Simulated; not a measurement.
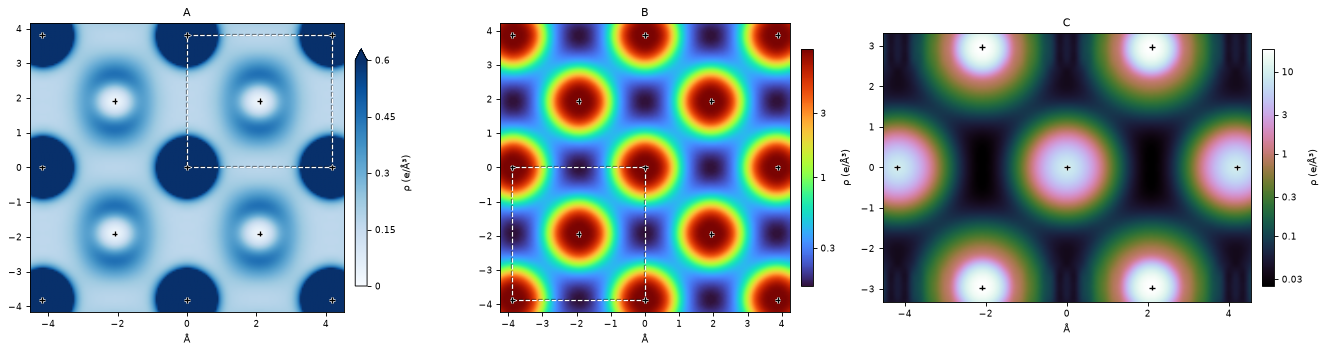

The valence charge density (pseudo) of 3 systems, each on a plane through atoms (crosses mark nuclei in the plane).

Theory: Kohn-Sham DFT of a periodic cell, r2SCAN, built-in PAW.

System 1: TiSi, the (100) plane of the conventional cell. Space group Cmmm; a cell that goes back to a database of computed crystals (as listed there, or changed since), not necessarily the ambient phase.

System 2: Ir, the (010) plane of the conventional cell. Space group Fm-3m; computed pressure about −11 GPa in this cell.

System 3: TlI, the (011) plane of the conventional cell. Space group Pm-3m.

```
CELL_PARAMETERS angstrom
4.19800 0.00000 0.00000
0.00000 4.19800 0.00000
0.00000 0.00000 4.19800
ATOMIC_POSITIONS crystal
Tl 0.00000 0.00000 0.00000
I 0.50000 0.50000 0.50000
```

Match each panel to its system.

Panel A is system 1, TiSi: the plane holds Ti and Si. Ti–Si (2.83 Å): ρ is about 0.23 e/Å³ halfway. Panel B is system 2, Ir: the plane holds Ir. Ir–Ir (2.74 Å): ρ is about 0.42 e/Å³ halfway. Panel C is system 3, TlI: the plane holds Tl and I. Tl–I (3.64 Å): ρ at the midpoint is about 0.09 e/Å³.

Wall time of the runs: r2SCAN single point (2 runs), 1.9 to 5.2 s each on 1 to 2 threads; r2SCAN cell relaxation (2 atoms), 41 s on 2 threads. They ran on Arm Neoverse N1 or Intel Xeon at 2.3 GHz. The times give a sense of scale, and aren't a controlled comparison. The hosts were shared, and the program was a development build.
